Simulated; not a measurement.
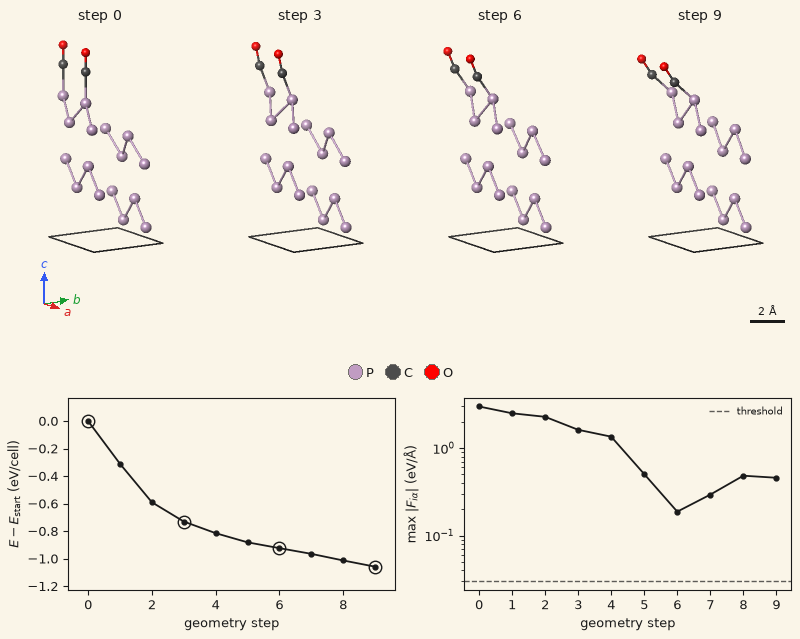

Frames of a constrained relaxation of a slab of composition P8CO (cut from the Cmce phase), marked on the history of the run. Style: ball-and-stick. Shown: the 2 × 1 repeat of the cell, outlined in the plane, without the vacuum, slightly off an axis.

Case: CO put at a top P site. The slab is the (0 0 1) face of P with CO on it. 4 atoms are held fixed.

Level of theory: DFT PBEsol, scalar-relativistic, plane waves, PAW.

Input
```yaml
crystal:
  lattice:
    - [3.3174143523, 0.0, 0.0]
    - [-1.6587071762, 5.1453561492, 0.0]
    - [0.0, 0.0, 27.9326153757]
  atoms:
    - { symbol: P, position: [0.894717492, 0.7894349841, 0.3043037641] }
    - { symbol: P, position: [0.3947174921, 0.7894349841, 0.3575338743] }
    - { symbol: P, position: [0.605282508, 0.2105650159, 0.3794340863] }
    - { symbol: P, position: [0.105282508, 0.2105650159, 0.4326641966] }
    - { symbol: P, position: [0.8866622599, 0.7727546802, 0.4395797282] }
    - { symbol: P, position: [0.353670291, 0.7066167971, 0.4917229476] }
    - { symbol: P, position: [0.5589677647, 0.1168628916, 0.5191445186] }
    - { symbol: P, position: [0.0893744252, 0.1778452224, 0.5671195063] }
    - { symbol: C, position: [0.0893744252, 0.1778452224, 0.6344243389] }
    - { symbol: O, position: [0.0893744252, 0.1778452224, 0.6755948481] }
basis:
  ecutwfc: 420
kpoints:
  mp_grid: { grid: [9, 6, 1] }
hamiltonian:
  xc: pbesol
scf:
  occupations: { method: gaussian, width: 0.1 }
output:
  forces: true
  eigenvalues: true
  write_density: true
  write_potential: true
  elf: true
  volumetric_format: npy
relax:
  adjacent_minimum: "off"
  f_tol: 0.03
  max_steps: 70
  constraints: [{ sites: [0, 1, 2, 3] }]
efield:
  axis: 3
  dipole_correction: true
  ramp_width: 0.04
```

Launched with:
```bash
dft run input.yaml --threads 1 --pin off --max-ram 2560MiB --backend cpu --events-out ev --progress --plain --runs-dir out
```

Q: Describe the path.

A: The run was cut off at its time limit before it had confirmed the relaxation, so the last structure need not be the relaxed one. The largest move is that of O10, 1.58 Å at 61° to the normal (−c side). By element the largest moves are O 1.58 Å, C 0.92 Å, P 0.59 Å. The cell stays as it was. Among the contacts that change: P8–C9 1.880 → 1.721 Å, P7–P8 2.155 → 2.307 Å, C9–O10 1.150 → 1.172 Å, P5–P6 2.233 → 2.250 Å. Among the angles between lasting bonds that change: P7–P8–C9 128.4° → 110.4°, P7–P8–C9 128.4° → 111.3°, P8–C9–O10 180.0° → 165.8°. Over 9 geometry steps the energy falls by 1.058 eV per cell of the calculation. The largest force component goes from 3 to 0.46 eV/Å. The run took 8.6 min on 1 thread of AMD EPYC 7R43 64-Core Processor (Zen 3) (shared host), peak memory 0.77 GiB. From step 0 to 3: P and O atoms move most (0.47 Å), energy −0.730 eV per cell of the calculation. From step 3 to 6: O10 moves most (0.58 Å), energy −0.193 eV per cell of the calculation. From step 6 to 9: O10 moves most (0.59 Å), energy −0.135 eV per cell of the calculation.

Limits of the set-up: the periodic images lie only 3.3 Å apart, so the values are limited by the cell's size.
